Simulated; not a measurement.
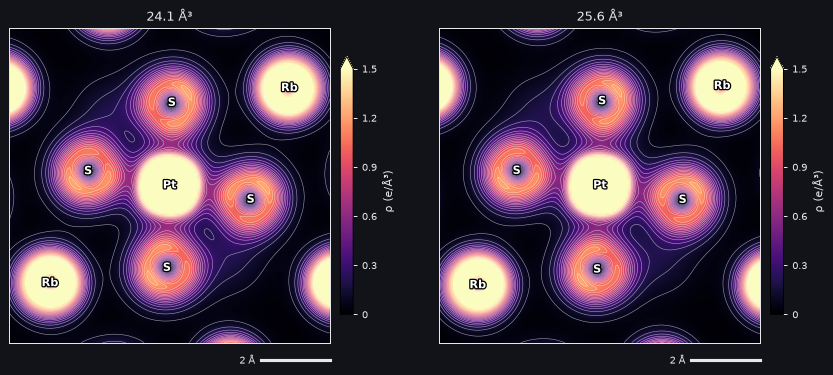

Rb2Pt3S4. The valence electron density of cells scaled evenly to different volumes (given per atom above each panel), on the (011) plane of each (indices in the axes of the cell below), at one length scale and on one colour scale.

Level of theory: Kohn-Sham DFT of a periodic cell, PBE, built-in PAW.

In a PAW calculation such maps are meaningful between the atoms, not at the nuclei.

The largest cell:

```
CELL_PARAMETERS angstrom
0.00000 5.42000 6.65000
3.19500 0.00000 6.65000
3.19500 5.42000 0.00000
ATOMIC_POSITIONS crystal
Pt 0.50000 0.50000 0.00000
Pt 0.00000 0.00000 0.50000
Pt 0.00000 0.00000 0.00000
Rb 0.65700 0.65700 0.34300
Rb 0.34300 0.34300 0.65700
S 0.05000 0.71000 0.29000
S 0.71000 0.05000 0.95000
S 0.95000 0.29000 0.71000
S 0.29000 0.95000 0.05000
```

| volume (Å³/atom) | Pt–S contact in the plane (Å) | ρ at its midpoint (e/Å³) | pressure (GPa) | gap on the mesh (eV) | 
| --- | --- | --- | --- | --- |
| 24.06 | 2.388 | 0.639 | 1.8 | 1.12 | 
| 24.57 | 2.405 | ? | ? | ? | 
| 25.59 | 2.438 | 0.582 | −2.7 | 1.05 | 

Q: Estimate the missing row, and compare with the calculation.

A: Over the known rows ln ρ falls by 1.87 per Å of Pt–S distance (the line through the two), which gives 0.619 e/Å³ at 2.405 Å; the calculation gives 0.619 e/Å³. For the pressure, a straight line in volume between the neighbouring rows gives 0.3 GPa; the calculation gives 0.1. For the gap on the mesh, a straight line in volume between the neighbouring rows gives 1.10 eV; the calculation gives 1.10.

Timing: 3 timed runs behind this (PBE single point; inputs of 9 atoms) needed 3.8 to 4.6 s of wall time each, on 4 threads of Intel Xeon 6975P-C (Granite Rapids). Launch command: `dft run input.yaml --threads 4 --pin off --max-ram 11264MiB --backend cpu --events-out ev --progress --plain --runs-dir out`. The hosts were shared, so the times are rough. The program was a development build.
